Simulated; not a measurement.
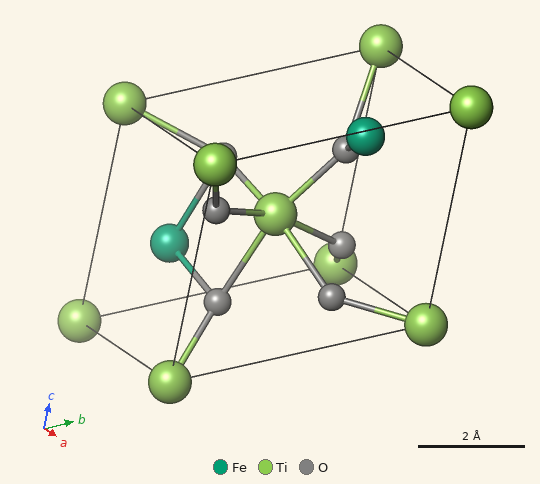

The image is a ball-and-stick drawing of a crystal, viewed slightly off an axis. The cell (the run's own, in a reduced setting) is outlined; an atom on or near a face, edge or corner is repeated at each equivalent position.

```cif
data_structure
_symmetry_space_group_name_H-M 'P 1'
_symmetry_Int_Tables_number 1
_cell_length_a 5.1393
_cell_length_b 5.1393
_cell_length_c 5.4748
_cell_angle_alpha 62.007
_cell_angle_beta 62.007
_cell_angle_gamma 60.000
_cell_volume 105.24
loop_
_atom_site_label
_atom_site_type_symbol
_atom_site_fract_x
_atom_site_fract_y
_atom_site_fract_z
_atom_site_occupancy
Fe1 Fe 0.71290 0.71290 0.86130 1
Fe2 Fe 0.21290 0.21290 0.36130 1
Ti1 Ti 0.00000 0.00000 0.00000 1
Ti2 Ti 0.50000 0.50000 0.50000 1
O1 O 0.89100 0.63620 0.19230 1
O2 O 0.28050 0.89100 0.19230 1
O3 O 0.63620 0.28050 0.19230 1
O4 O 0.78050 0.13620 0.69230 1
O5 O 0.13620 0.39100 0.69230 1
O6 O 0.39100 0.78050 0.69230 1
```

Computational set-up: unnamed code, DFT, PAW plane waves, PBE+U, a basis cut at 420 eV, k-points about 0.37 Å⁻¹ apart, Fermi-Dirac smearing of 0.016 eV, U_eff = 4.16 eV on Fe d, U_eff = 4.77 eV on Ti d, collinear spins.

Where do the moments sit, and how are they aligned?

Answer. In the lowest state found: antiferromagnetic (within this cell). Site moments: 1 Fe +3.4 μB and 1 Fe −3.4 μB. The net spin moment of the whole cell is 0.0 μB.

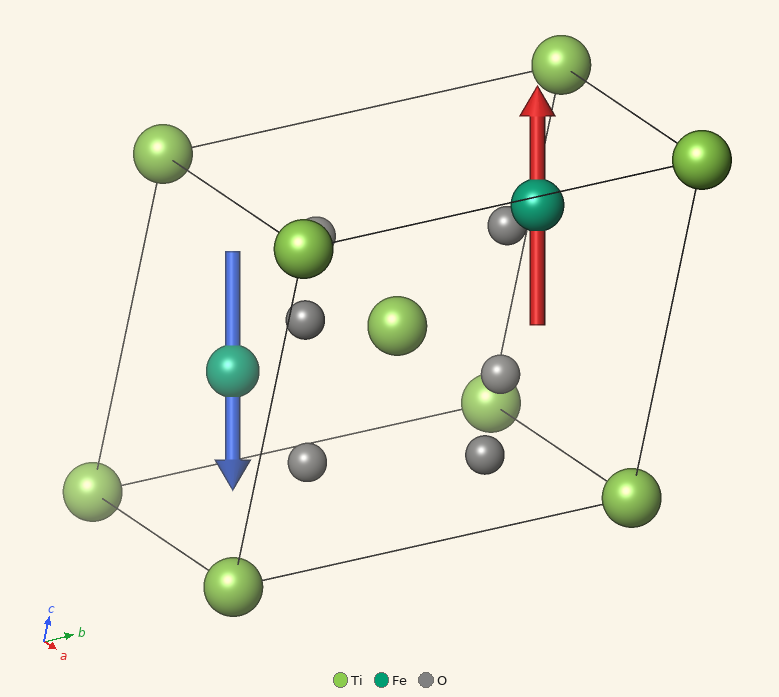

Arrows are the site magnetic moments above 0.25 μB (those induced on non-metal atoms are left out); longer means larger, and red and blue are up and down (without spin-orbit coupling the axis itself is arbitrary).

Where the cell comes from: a structure as deposited in the Crystallography Open Database, scaled to 100.9 % of the listed volume. No relaxation was applied. The program was used for an electronic-structure calculation on it.

At this level of theory the cell isn't at rest (compressed, at 7 GPa), so its distances can differ from those at equilibrium, the more so the softer the solid, and its magnetic state may change on relaxation.

The run behind this (10 atoms in its input) took 2.2 min of wall time on 2 threads (processor not recorded). The program was a development build.
